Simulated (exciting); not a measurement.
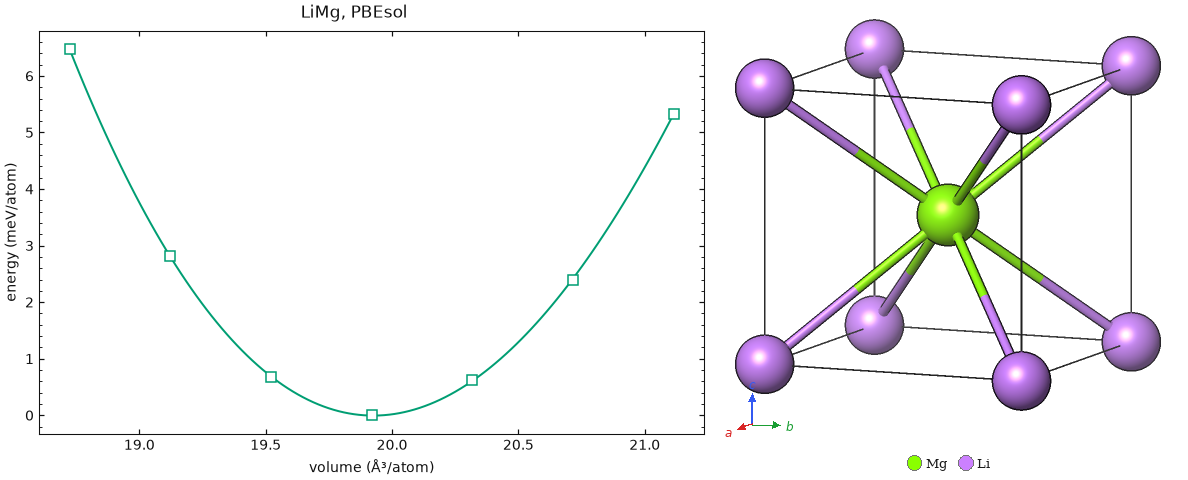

The picture above shows the energy against volume for LiMg, space group Pm-3m (No. 221). The conventional cell is drawn beside the plot.

The given structure:
```yaml
crystal:
  lattice:
    - [3.41533, 0.00000, 0.00000]
    - [0.00000, 3.41533, 0.00000]
    - [0.00000, 0.00000, 3.41533]
  atoms:
    - { symbol: Mg, position: [0.50000, 0.50000, 0.50000] }
    - { symbol: Li, position: [0.00000, 0.00000, 0.00000] }
```

Method: all-electron LAPW DFT, no spin polarisation; energies at scaled volumes of the given cell, shape and fractions fixed, counted from the fit's minimum, third-order Birch-Murnaghan fit (exciting sodium). Level: PBEsol.

k mesh 8×8×8; occupations Fermi–Dirac; smearing width 0.05 eV; potentials all electron LAPW+lo, shipped species files; program settings rgkmax 7.

This calculation gives: equilibrium volume 19.93 Å³/atom and bulk modulus 26.2 GPa.

Now Mg is replaced by Be on all its sites, which gives LiBe in the same structure. The second calculation uses k mesh 9×9×9. Predict the effect.

The equilibrium volume falls from 19.93 to 11.06 Å³/atom (−45 %) and the bulk modulus rises from 26.2 to 49.0 GPa (+87 %).

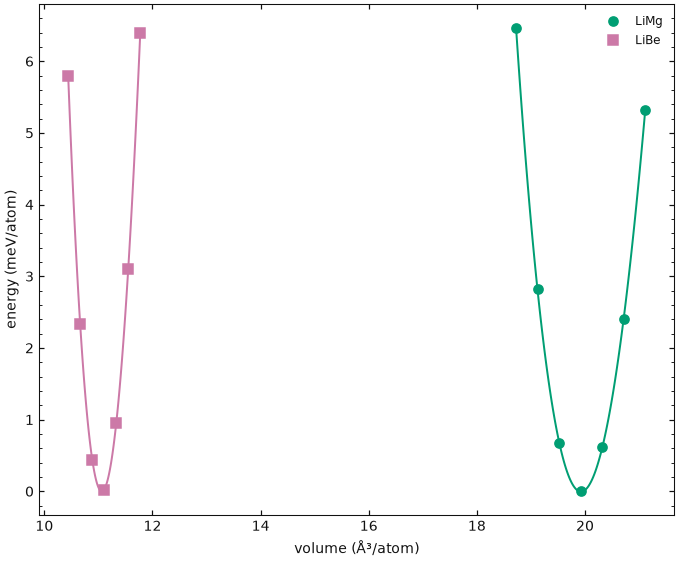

The two results together.

V0 and the bulk modulus come from third-order Birch–Murnaghan fits.

Run times: 14 of the runs behind this (PBEsol equation of state; inputs of 2 atoms) took 29 to 82 s of wall time each (median 47 s), on one thread of Arm Neoverse V1 or Arm Neoverse V2. Launch command: `OMP_NUM_THREADS=1 exciting_smp`. The hosts were shared with other jobs.
